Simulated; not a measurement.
# Single-point calculation of SiC16 (part 2 of 3)

The same run, continued: SiC16 (slab, 17 atoms in the cell); DFT PBE+D3(BJ), scalar-relativistic, plane waves, PAW, PAW set soft_1, spin-polarised; cutoff 420 eV, 6×6×1 k-mesh, Gaussian smearing of 0.05 eV, collinear spins. The structure derives from a Materials Project entry.

Geometry of the input (Å; fractional positions):
```
4.9299  0.0000  0.0000
0.0000  4.4224  0.0000
0.0000  0.0000  22.6937
C  0.2500  0.4155  0.1763
C  0.7500  0.4155  0.1763
C  0.0000  0.5196  0.2002
C  0.5000  0.5196  0.2002
C  0.0000  0.7272  0.2481
C  0.5000  0.7272  0.2481
C  0.2500  0.8313  0.2720
C  0.7500  0.8313  0.2720
C  0.2500  0.0442  0.3199
C  0.7500  0.0442  0.3199
C  0.0000  0.1501  0.3426
C  0.5000  0.1501  0.3426
C  0.0000  0.3780  0.3901
C  0.5000  0.3780  0.3901
C  0.2500  0.4764  0.4095
C  0.7500  0.4764  0.4095
Si 0.5000  0.9764  0.5329
```

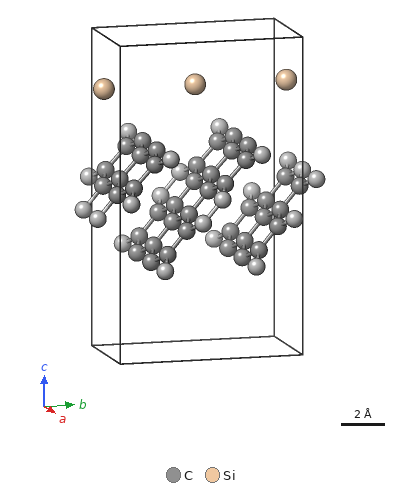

**Figure 1.** The input geometry (ball-and-stick view of the 1 × 2 repeat of the cell, with the vacuum cut short, seen slightly off an axis; neighbours outside the cell are drawn fainter). An atom can appear more than once, as a periodic image.

**The program's output, continued**
```
SCF iter   1: F=—  HF=-4650.619438 eV  |F-HF|=—  |Δ(HF+E_count)|=         —  Δρ=4.14e-2 (↑4.14e-2 ↓3.70e-2)  dr2=7.63e1  dr2_m=3.89e-1  M=0.198 μB ∫|m|=0.232 μB  β_m=0.30  ethr=3.10e-3  p=0.000 e·Å  D=7.01e-9 V/Å  ΔV_dip=-0.00 eV  dr2_dipole=2.92e1  V_vac-E_F(+/−)=8.49/8.49 eV  ⟨swp⟩=10.1  Hψ=9818  notcnv=0  defer=172
efield: sawtooth ramp at fractional position 0.8346 (placed from the atoms, in the widest stretch of the axis that holds none; the zero of the levels goes with the place), width 0.0400; the density the first Hamiltonian is built on has a dipole p = 0.000 e·Å; the dipole correction subtracts the counter field D = 7.01e-9 V/Å, which shifts the + side's vacuum level by -0.00 eV against the − side's; the planar-averaged density in the ramp window peaks in size at 5.2e-8 e/Å³
preconditioner: auto → LDOS  [metal: Δε(μ)=0.025 eV  Ē_g=14.209 eV  σ=0.050 eV  W_gap=0.27  n_scr=66 (ndim 8)  ℏωp=13.8 eV  f_vac=0.525  D(μ)=7.81/eV (n_scr^D=44)]
spin=Collinear: LDOS preconditioning applied to the charge; magnetization (m = ρ↑ − ρ↓) channel mixes plain (no charge-response kernel on spin).
SCF iter   2: F=—  HF=-4642.934559 eV  |F-HF|=—  |Δ(HF+E_count)|=    7.68e0  Δρ=2.94e-2 (↑2.94e-2 ↓2.65e-2)  dr2=4.15e1  dr2_m=1.93e-1  M=0.025 μB ∫|m|=0.068 μB  β_m=0.30  ethr=3.10e-3  p=0.189 e·Å  D=6.90e-2 V/Å  ΔV_dip=-1.57 eV  dr2_dipole=1.00e1  V_vac-E_F(+/−)=6.43/7.99 eV  ⟨swp⟩=2.3  Hψ=3279  notcnv=0  defer=300  κ⁻¹=1.0e0(r=1)
SCF iter   3: F=—  HF=-4645.373084 eV  |F-HF|=—  |Δ(HF+E_count)|=    2.44e0  Δρ=3.28e-2 (↑2.81e-2 ↓3.28e-2)  dr2=2.22e2  dr2_m=6.91e-2  M=0.080 μB ∫|m|=0.280 μB  β_m=0.30  ethr=3.10e-3  p=0.880 e·Å  D=3.22e-1 V/Å  ΔV_dip=-7.30 eV  dr2_dipole=1.41e2  V_vac-E_F(+/−)=0.92/8.23 eV  ⟨swp⟩=7.6  Hψ=5508  notcnv=0  defer=348  κ⁻¹=1.5e-2(r=2)
SCF iter   4: F=—  HF=-4639.168557 eV  |F-HF|=—  |Δ(HF+E_count)|=    6.20e0  Δρ=2.06e-2 (↑2.06e-2 ↓1.85e-2)  dr2=4.17e1  dr2_m=3.35e-2  M=0.231 μB ∫|m|=0.262 μB  β_m=0.30  ethr=3.10e-3  p=0.168 e·Å  D=6.16e-2 V/Å  ΔV_dip=-1.40 eV  dr2_dipole=2.22e1  V_vac-E_F(+/−)=5.61/7.01 eV  ⟨swp⟩=4.9  Hψ=3449  notcnv=0  defer=332  κ⁻¹=1.8e-3(r=3)
SCF iter   5: F=—  HF=-4637.457069 eV  |F-HF|=—  |Δ(HF+E_count)|=    1.71e0  Δρ=1.79e-2 (↑1.79e-2 ↓1.68e-2)  dr2=6.97e1  dr2_m=4.14e-3  M=0.529 μB ∫|m|=0.630 μB  β_m=1.00  ethr=3.10e-3  p=0.426 e·Å  D=1.56e-1 V/Å  ΔV_dip=-3.54 eV  dr2_dipole=4.06e1  V_vac-E_F(+/−)=3.17/6.70 eV  ⟨swp⟩=3.4  Hψ=3362  notcnv=0  defer=382  κ⁻¹=1.7e-4(r=4)
SCF iter   6: F=—  HF=-4636.392615 eV  |F-HF|=—  |Δ(HF+E_count)|=    1.06e0  Δρ=7.60e-3 (↑7.60e-3 ↓5.43e-3)  dr2=4.65e0  dr2_m=1.18e-2  M=0.374 μB ∫|m|=0.751 μB  β_m=1.00  ethr=3.10e-3  p=0.326 e·Å  D=1.19e-1 V/Å  ΔV_dip=-2.70 eV  dr2_dipole=1.98e0  V_vac-E_F(+/−)=3.72/6.43 eV  ⟨swp⟩=2.4  Hψ=2025  notcnv=0  defer=352  κ⁻¹=2.2e-5(r=5)
SCF iter   7: F=—  HF=-4636.547298 eV  |F-HF|=—  |Δ(HF+E_count)|=   1.55e-1  Δρ=1.01e-2 (↑1.01e-2 ↓5.64e-3)  dr2=1.63e1  dr2_m=3.11e-2  M=0.591 μB ∫|m|=1.380 μB  β_m=1.00  ethr=3.10e-3  p=0.366 e·Å  D=1.34e-1 V/Å  ΔV_dip=-3.04 eV  dr2_dipole=1.04e1  V_vac-E_F(+/−)=3.53/6.58 eV  ⟨swp⟩=1.1  Hψ=1477  notcnv=0  defer=348  κ⁻¹=2.0e-5(r=6)
SCF iter   8: F=—  HF=-4636.423137 eV  |F-HF|=—  |Δ(HF+E_count)|=   1.24e-1  Δρ=5.76e-3 (↑5.76e-3 ↓4.87e-3)  dr2=4.61e-1  dr2_m=1.10e-1  M=-0.280 μB ∫|m|=2.276 μB  β_m=1.00  ethr=3.10e-3  p=0.288 e·Å  D=1.05e-1 V/Å  ΔV_dip=-2.39 eV  dr2_dipole=1.75e-1  V_vac-E_F(+/−)=3.97/6.36 eV  ⟨swp⟩=2.8  Hψ=1829  notcnv=0  defer=331  κ⁻¹=8.6e-6(r=7)
SCF iter   9: F=—  HF=-4636.761970 eV  |F-HF|=—  |Δ(HF+E_count)|=   3.39e-1  Δρ=1.31e-2 (↑1.31e-2 ↓4.83e-3)  dr2=4.19e0  dr2_m=3.35e-1  M=-1.001 μB ∫|m|=3.849 μB  β_m=1.00  ethr=6.78e-4  p=0.280 e·Å  D=1.03e-1 V/Å  ΔV_dip=-2.33 eV  dr2_dipole=2.59e0  V_vac-E_F(+/−)=3.90/6.22 eV  ⟨swp⟩=2.5  Hψ=2115  notcnv=0  defer=323  κ⁻¹=8.6e-6(r=8)
SCF iter  10: F=—  HF=-4637.271233 eV  |F-HF|=—  |Δ(HF+E_count)|=   5.09e-1  Δρ=7.99e-3 (↑7.99e-3 ↓3.81e-3)  dr2=5.52e0  dr2_m=4.20e-2  M=-1.061 μB ∫|m|=4.449 μB  β_m=1.00  ethr=6.78e-4  p=0.252 e·Å  D=9.22e-2 V/Å  ΔV_dip=-2.09 eV  dr2_dipole=3.31e0  V_vac-E_F(+/−)=4.00/6.09 eV  ⟨swp⟩=3.0  Hψ=2384  notcnv=0  defer=324  κ⁻¹=2.0e-6(r=8)
SCF iter  11: F=—  HF=-4637.404392 eV  |F-HF|=—  |Δ(HF+E_count)|=   1.33e-1  Δρ=7.70e-3 (↑7.70e-3 ↓5.00e-3)  dr2=6.76e0  dr2_m=3.62e-2  M=-1.053 μB ∫|m|=4.985 μB  β_m=1.00  ethr=6.78e-4  p=0.254 e·Å  D=9.27e-2 V/Å  ΔV_dip=-2.10 eV  dr2_dipole=4.21e0  V_vac-E_F(+/−)=3.97/6.07 eV  ⟨swp⟩=2.2  Hψ=1689  notcnv=0  defer=319  κ⁻¹=3.1e-6(r=8)
SCF iter  12: F=—  HF=-4637.417469 eV  |F-HF|=—  |Δ(HF+E_count)|=   1.31e-2  Δρ=7.80e-3 (↑7.80e-3 ↓5.17e-3)  dr2=6.01e0  dr2_m=3.87e-2  M=-1.279 μB ∫|m|=5.458 μB  β_m=1.00  ethr=6.78e-4  p=0.239 e·Å  D=8.73e-2 V/Å  ΔV_dip=-1.98 eV  dr2_dipole=3.68e0  V_vac-E_F(+/−)=3.98/5.97 eV  ⟨swp⟩=1.9  Hψ=1632  notcnv=0  defer=319  κ⁻¹=9.6e-6(r=8)
SCF iter  13: F=—  HF=-4637.526748 eV  |F-HF|=—  |Δ(HF+E_count)|=   1.09e-1  Δρ=9.15e-3 (↑9.15e-3 ↓5.23e-3)  dr2=7.41e0  dr2_m=4.35e-2  M=-1.344 μB ∫|m|=5.957 μB  β_m=1.00  ethr=6.78e-4  p=0.244 e·Å  D=8.91e-2 V/Å  ΔV_dip=-2.02 eV  dr2_dipole=4.34e0  V_vac-E_F(+/−)=3.98/6.00 eV  ⟨swp⟩=1.6  Hψ=1713  notcnv=0  defer=319  κ⁻¹=2.0e-5(r=8)
SCF iter  14: F=—  HF=-4637.599208 eV  |F-HF|=—  |Δ(HF+E_count)|=   7.25e-2  Δρ=9.06e-3 (↑9.06e-3 ↓5.73e-3)  dr2=8.07e0  dr2_m=2.92e-2  M=-1.398 μB ∫|m|=6.249 μB  β_m=1.00  ethr=6.78e-4  p=0.248 e·Å  D=9.06e-2 V/Å  ΔV_dip=-2.06 eV  dr2_dipole=4.66e0  V_vac-E_F(+/−)=4.01/6.06 eV  ⟨swp⟩=1.5  Hψ=1422  notcnv=0  defer=323  κ⁻¹=2.2e-5(r=8)
SCF iter  15: F=—  HF=-4637.577712 eV  |F-HF|=—  |Δ(HF+E_count)|=   2.15e-2  Δρ=8.68e-3 (↑8.68e-3 ↓5.84e-3)  dr2=8.02e0  dr2_m=2.14e-2  M=-1.465 μB ∫|m|=6.413 μB  β_m=1.00  ethr=6.78e-4  p=0.223 e·Å  D=8.17e-2 V/Å  ΔV_dip=-1.85 eV  dr2_dipole=4.48e0  V_vac-E_F(+/−)=4.11/5.96 eV  ⟨swp⟩=1.7  Hψ=1443  notcnv=0  defer=325  κ⁻¹=2.1e-5(r=8)
SCF iter  16: F=—  HF=-4637.588310 eV  |F-HF|=—  |Δ(HF+E_count)|=   1.06e-2  Δρ=8.37e-3 (↑8.37e-3 ↓6.10e-3)  dr2=7.73e0  dr2_m=1.77e-2  M=-1.546 μB ∫|m|=6.487 μB  β_m=1.00  ethr=6.78e-4  p=0.225 e·Å  D=8.23e-2 V/Å  ΔV_dip=-1.87 eV  dr2_dipole=4.37e0  V_vac-E_F(+/−)=4.11/5.98 eV  ⟨swp⟩=1.0  Hψ=1551  notcnv=0  defer=325  κ⁻¹=8.7e-5(r=8)
SCF iter  17: F=—  HF=-4637.641342 eV  |F-HF|=—  |Δ(HF+E_count)|=   5.30e-2  Δρ=8.36e-3 (↑8.36e-3 ↓6.52e-3)  dr2=7.64e0  dr2_m=1.64e-2  M=-1.631 μB ∫|m|=6.526 μB  β_m=1.00  ethr=6.78e-4  p=0.241 e·Å  D=8.81e-2 V/Å  ΔV_dip=-2.00 eV  dr2_dipole=4.43e0  V_vac-E_F(+/−)=4.06/6.06 eV  ⟨swp⟩=1.1  Hψ=1312  notcnv=0  defer=325  κ⁻¹=8.2e-4(r=8)
SCF iter  18: F=—  HF=-4637.668368 eV  |F-HF|=—  |Δ(HF+E_count)|=   2.70e-2  Δρ=8.43e-3 (↑8.43e-3 ↓6.20e-3)  dr2=7.40e0  dr2_m=1.75e-2  M=-1.680 μB ∫|m|=6.567 μB  β_m=1.00  ethr=6.78e-4  p=0.254 e·Å  D=9.28e-2 V/Å  ΔV_dip=-2.11 eV  dr2_dipole=4.29e0  V_vac-E_F(+/−)=4.16/6.26 eV  ⟨swp⟩=1.7  Hψ=1491  notcnv=0  defer=335  κ⁻¹=8.3e-4(r=8)
SCF iter  19: F=—  HF=-4637.272052 eV  |F-HF|=—  |Δ(HF+E_count)|=   3.96e-1  Δρ=1.29e-2 (↑1.29e-2 ↓5.92e-3)  dr2=1.14e1  dr2_m=1.86e-1  M=-2.108 μB ∫|m|=4.958 μB  β_m=0.30  ethr=6.78e-4  p=-0.035 e·Å  D=-1.30e-2 V/Å  ΔV_dip=0.29 eV  dr2_dipole=6.23e0  V_vac-E_F(+/−)=5.14/4.84 eV  ⟨swp⟩=3.6  Hψ=2575  notcnv=0  defer=341  κ⁻¹=1.4e-5(r=8)
SCF iter  20: F=—  HF=-4637.209811 eV  |F-HF|=—  |Δ(HF+E_count)|=   6.22e-2  Δρ=6.37e-3 (↑6.37e-3 ↓4.20e-3)  dr2=1.58e0  dr2_m=3.11e-2  M=-2.184 μB ∫|m|=6.351 μB  β_m=1.00  ethr=6.78e-4  p=0.120 e·Å  D=4.41e-2 V/Å  ΔV_dip=-1.00 eV  dr2_dipole=7.61e-1  V_vac-E_F(+/−)=4.38/5.38 eV  ⟨swp⟩=2.6  Hψ=2299  notcnv=0  defer=332  κ⁻¹=8.4e-6(r=8)
SCF iter  21: F=—  HF=-4637.246882 eV  |F-HF|=—  |Δ(HF+E_count)|=   3.71e-2  Δρ=4.84e-3 (↑4.84e-3 ↓4.57e-3)  dr2=9.00e-1  dr2_m=9.46e-3  M=-2.362 μB ∫|m|=6.419 μB  β_m=1.20  ethr=6.78e-4  p=0.110 e·Å  D=4.01e-2 V/Å  ΔV_dip=-0.91 eV  dr2_dipole=3.40e-1  V_vac-E_F(+/−)=4.46/5.37 eV  ⟨swp⟩=2.1  Hψ=1692  notcnv=0  defer=332
Mixer restart at iter 21: flushing history
spin-set hold released at iteration 21 (site moments' squared step at or under half its running peak, from the soft ceiling on): the magnetisation degrees of freedom join the quasi-Newton model from the next iteration; the mixer history was flushed
SCF iter  22: F=—  HF=-4637.161613 eV  |F-HF|=—  |Δ(HF+E_count)|=   8.53e-2  Δρ=3.13e-3 (↑2.76e-3 ↓3.13e-3)  dr2=4.02e-1  dr2_m=1.86e-3  M=-2.449 μB ∫|m|=6.479 μB  β_m=0.52  ethr=6.78e-4  p=0.079 e·Å  D=2.88e-2 V/Å  ΔV_dip=-0.65 eV  dr2_dipole=1.52e-1  V_vac-E_F(+/−)=4.56/5.22 eV  ⟨swp⟩=2.1  Hψ=1834  notcnv=0  defer=333
density mixer auto → msr1: a metal under ldos (density of states about μ 0.68 of a free-electron gas's, 66 screened modes)
SCF iter  23: F=—  HF=-4637.095576 eV  |F-HF|=—  |Δ(HF+E_count)|=   6.60e-2  Δρ=1.68e-3 (↑1.68e-3 ↓1.67e-3)  dr2=2.27e-2  dr2_m=1.09e-2  M=-2.651 μB ∫|m|=6.441 μB  β_m=0.76  ethr=5.92e-4  p=0.029 e·Å  D=1.07e-2 V/Å  ΔV_dip=-0.24 eV  dr2_dipole=1.46e-6  V_vac-E_F(+/−)=4.63/4.87 eV  ⟨swp⟩=2.8  Hψ=2342  notcnv=0  defer=333
SCF iter  24: F=—  HF=-4637.135762 eV  |F-HF|=—  |Δ(HF+E_count)|=   4.02e-2  Δρ=1.40e-3 (↑1.40e-3 ↓5.67e-4)  dr2=5.55e-2  dr2_m=3.42e-3  M=-2.686 μB ∫|m|=6.331 μB  β_m=0.76  ethr=3.34e-5  p=0.017 e·Å  D=6.26e-3 V/Å  ΔV_dip=-0.14 eV  dr2_dipole=2.73e-2  V_vac-E_F(+/−)=4.55/4.69 eV  ⟨swp⟩=3.1  Hψ=2754  notcnv=0  defer=336
SCF iter  25: F=—  HF=-4637.139814 eV  |F-HF|=—  |Δ(HF+E_count)|=   4.05e-3  Δρ=6.49e-4 (↑6.49e-4 ↓2.70e-4)  dr2=2.26e-2  dr2_m=5.26e-4  M=-2.664 μB ∫|m|=6.307 μB  β_m=0.88  ethr=3.34e-5  p=0.033 e·Å  D=1.21e-2 V/Å  ΔV_dip=-0.27 eV  dr2_dipole=8.90e-3  V_vac-E_F(+/−)=4.49/4.77 eV  ⟨swp⟩=2.2  Hψ=2001  notcnv=0  defer=337
SCF iter  26: F=—  HF=-4637.139942 eV  |F-HF|=—  |Δ(HF+E_count)|=   1.28e-4  Δρ=3.78e-4 (↑3.24e-4 ↓3.78e-4)  dr2=3.56e-3  dr2_m=4.39e-5  M=-2.623 μB ∫|m|=6.329 μB  β_m=0.72  ethr=3.32e-5  p=0.043 e·Å  D=1.59e-2 V/Å  ΔV_dip=-0.36 eV  dr2_dipole=7.77e-8  V_vac-E_F(+/−)=4.47/4.83 eV  ⟨swp⟩=2.4  Hψ=2218  notcnv=0  defer=336
SCF iter  27: F=—  HF=-4637.139326 eV  |F-HF|=—  |Δ(HF+E_count)|=   6.16e-4  Δρ=1.47e-4 (↑1.47e-4 ↓1.06e-4)  dr2=3.88e-4  dr2_m=4.15e-5  M=-2.607 μB ∫|m|=6.329 μB  β_m=0.75  ethr=5.23e-6  p=0.044 e·Å  D=1.60e-2 V/Å  ΔV_dip=-0.36 eV  dr2_dipole=1.53e-4  V_vac-E_F(+/−)=4.46/4.82 eV  ⟨swp⟩=2.0  Hψ=2280  notcnv=0  defer=335
SCF iter  28: F=—  HF=-4637.139391 eV  |F-HF|=—  |Δ(HF+E_count)|=   6.51e-5  Δρ=7.20e-5 (↑6.92e-5 ↓7.20e-5)  dr2=7.43e-5  dr2_m=1.76e-5  M=-2.606 μB ∫|m|=6.327 μB  β_m=0.85  ethr=5.70e-7  p=0.043 e·Å  D=1.56e-2 V/Å  ΔV_dip=-0.35 eV  dr2_dipole=2.89e-5  V_vac-E_F(+/−)=4.46/4.81 eV  ⟨swp⟩=2.2  Hψ=2129  notcnv=0  defer=335
SCF iter  29: F=—  HF=-4637.139416 eV  |F-HF|=—  |Δ(HF+E_count)|=   2.52e-5  Δρ=4.49e-5 (↑4.49e-5 ↓3.96e-5)  dr2=3.82e-5  dr2_m=5.51e-6  M=-2.605 μB ∫|m|=6.325 μB  β_m=0.88  ethr=1.09e-7  p=0.041 e·Å  D=1.52e-2 V/Å  ΔV_dip=-0.34 eV  dr2_dipole=1.53e-7  V_vac-E_F(+/−)=4.46/4.81 eV  ⟨swp⟩=2.1  Hψ=2412  notcnv=0  defer=337
SCF iter  30: F=—  HF=-4637.139426 eV  |F-HF|=—  |Δ(HF+E_count)|=   9.83e-6  Δρ=2.78e-5 (↑2.46e-5 ↓2.78e-5)  dr2=1.38e-5  dr2_m=1.12e-6  M=-2.603 μB ∫|m|=6.322 μB  β_m=0.78  ethr=5.62e-8  p=0.042 e·Å  D=1.52e-2 V/Å  ΔV_dip=-0.35 eV  dr2_dipole=1.44e-7  V_vac-E_F(+/−)=4.46/4.81 eV  ⟨swp⟩=2.5  Hψ=2343  notcnv=0  defer=337
SCF iter  31: F=—  HF=-4637.139426 eV  |F-HF|=—  |Δ(HF+E_count)|=   9.86e-8  Δρ=1.48e-5 (↑1.48e-5 ↓1.34e-5)  dr2=3.01e-6  dr2_m=4.92e-7  M=-2.603 μB ∫|m|=6.320 μB  β_m=0.73  ethr=2.03e-8  p=0.042 e·Å  D=1.52e-2 V/Å  ΔV_dip=-0.35 eV  dr2_dipole=5.40e-9  V_vac-E_F(+/−)=4.46/4.81 eV  ⟨swp⟩=2.0  Hψ=2338  notcnv=0  defer=337
SCF iter  32: F=—  HF=-4637.139427 eV  |F-HF|=—  |Δ(HF+E_count)|=   9.59e-7  Δρ=1.15e-5 (↑1.15e-5 ↓5.32e-6)  dr2=1.32e-6  dr2_m=2.42e-7  M=-2.602 μB ∫|m|=6.318 μB  β_m=0.86  ethr=4.43e-9  p=0.042 e·Å  D=1.52e-2 V/Å  ΔV_dip=-0.34 eV  dr2_dipole=1.01e-7  V_vac-E_F(+/−)=4.46/4.81 eV  ⟨swp⟩=2.0  Hψ=2347  notcnv=0  defer=337
SCF iter  33: F=—  HF=-4637.139428 eV  |F-HF|=—  |Δ(HF+E_count)|=   1.11e-6  Δρ=6.30e-6 (↑6.30e-6 ↓5.63e-6)  dr2=8.18e-7  dr2_m=4.52e-8  M=-2.601 μB ∫|m|=6.317 μB  β_m=0.73  ethr=1.94e-9  p=0.042 e·Å  D=1.52e-2 V/Å  ΔV_dip=-0.35 eV  dr2_dipole=1.17e-8  V_vac-E_F(+/−)=4.46/4.81 eV  ⟨swp⟩=2.1  Hψ=2383  notcnv=0  defer=337
SCF iter  34: F=—  HF=-4637.139428 eV  |F-HF|=—  |Δ(HF+E_count)|=   6.14e-8  Δρ=2.28e-6 (↑2.20e-6 ↓2.28e-6)  dr2=1.12e-7  dr2_m=1.23e-8  M=-2.601 μB ∫|m|=6.317 μB  β_m=0.79  ethr=1.20e-9  p=0.042 e·Å  D=1.52e-2 V/Å  ΔV_dip=-0.35 eV  dr2_dipole=1.01e-8  V_vac-E_F(+/−)=4.46/4.81 eV  ⟨swp⟩=2.0  Hψ=2344  notcnv=0  defer=337
iter 35 met the thresholds in force, and the SCF goes on: an eigenvalue changes by 4.50 meV, over its tolerance of 0.50 meV (output.eigenvalues, Limitations)
SCF iter  35: F=-4637.139428 eV  HF=-4637.139428 eV  |F-HF|=8.03e-10  |Δ(HF+E_count)|=   1.06e-7  Δρ=1.04e-6 (↑1.04e-6 ↓1.04e-6)  dr2=4.27e-8  dr2_m=1.43e-9  M=-2.600 μB ∫|m|=6.316 μB  β_m=0.75  ethr=1.47e-10  p=0.042 e·Å  D=1.52e-2 V/Å  ΔV_dip=-0.35 eV  dr2_dipole=8.01e-9  V_vac-E_F(+/−)=4.46/4.81 eV  ⟨swp⟩=33.9  Hψ=18462  notcnv=0
iter 36 met the thresholds in force, and the SCF goes on: an eigenvalue changes by 2.16 meV, over its tolerance of 0.50 meV (output.eigenvalues, Limitations)
SCF iter  36: F=-4637.139428 eV  HF=-4637.139428 eV  |F-HF|=9.44e-9  |Δ(HF+E_count)|=   2.23e-8  Δρ=5.49e-7 (↑5.49e-7 ↓4.94e-7)  dr2=5.41e-9  dr2_m=5.65e-10  M=-2.600 μB ∫|m|=6.316 μB  β_m=1.00  ethr=6.28e-11  p=0.042 e·Å  D=1.52e-2 V/Å  ΔV_dip=-0.35 eV  dr2_dipole=1.36e-10  V_vac-E_F(+/−)=4.46/4.81 eV  ⟨swp⟩=11.3  Hψ=10863  notcnv=0
Mixer restart at iter 36: flushing history
SCF iter  37: F=-4637.139428 eV  HF=-4637.139428 eV  |F-HF|=2.44e-7  |Δ(HF+E_count)|=   2.35e-8  Δρ=1.51e-6 (↑1.51e-6 ↓8.43e-7)  dr2=1.80e-7  dr2_m=2.01e-9  M=-2.600 μB ∫|m|=6.316 μB  β_m=1.00  ethr=7.96e-12  p=0.042 e·Å  D=1.52e-2 V/Å  ΔV_dip=-0.35 eV  dr2_dipole=7.62e-8  V_vac-E_F(+/−)=4.46/4.81 eV  ⟨swp⟩=3.4  Hψ=2869  notcnv=0  κ⁻¹=1.0e0(r=1)
SCF iter  38: F=-4637.139428 eV  HF=-4637.139428 eV  |F-HF|=3.01e-7  |Δ(HF+E_count)|=  7.69e-10  Δρ=1.45e-6 (↑1.45e-6 ↓1.15e-6)  dr2=2.25e-7  dr2_m=2.81e-9  M=-2.601 μB ∫|m|=6.316 μB  β_m=1.00  ethr=7.96e-12  p=0.042 e·Å  D=1.52e-2 V/Å  ΔV_dip=-0.35 eV  dr2_dipole=9.06e-8  V_vac-E_F(+/−)=4.46/4.81 eV  ⟨swp⟩=2.0  Hψ=2056  notcnv=0  κ⁻¹=1.5e-2(r=2)
SCF iter  39: F=-4637.139428 eV  HF=-4637.139428 eV  |F-HF|=6.15e-9  |Δ(HF+E_count)|=   1.16e-8  Δρ=2.15e-7 (↑2.15e-7 ↓1.90e-7)  dr2=4.82e-9  dr2_m=4.31e-11  M=-2.600 μB ∫|m|=6.316 μB  ethr=7.96e-12  p=0.042 e·Å  D=1.52e-2 V/Å  ΔV_dip=-0.35 eV  dr2_dipole=1.60e-9  V_vac-E_F(+/−)=4.46/4.81 eV  ⟨swp⟩=10.1  Hψ=10496  notcnv=0
SCF 1 converged in 39 iterations: F = -4637.139428 eV  dr2 = 4.82e-9
  greatest PAW one-centre occupation: 0.762 electrons in one spin orbital (limit 2), on the Si atom at site 16 (counted from 0), in its partial waves of l = 0
```

The PBE+D3(BJ) single point behind this (17 atoms in its input) took 2.7 min on 2 threads of Intel Xeon Platinum 8259CL (Skylake/Cascade Lake), with a peak memory of 1.1 GiB. Command: `dft run input.yaml --threads 2 --pin off --max-ram 6144MiB --backend cpu --events-out ev --progress --plain --runs-dir out`. The host was shared with other jobs. The program was a development build.
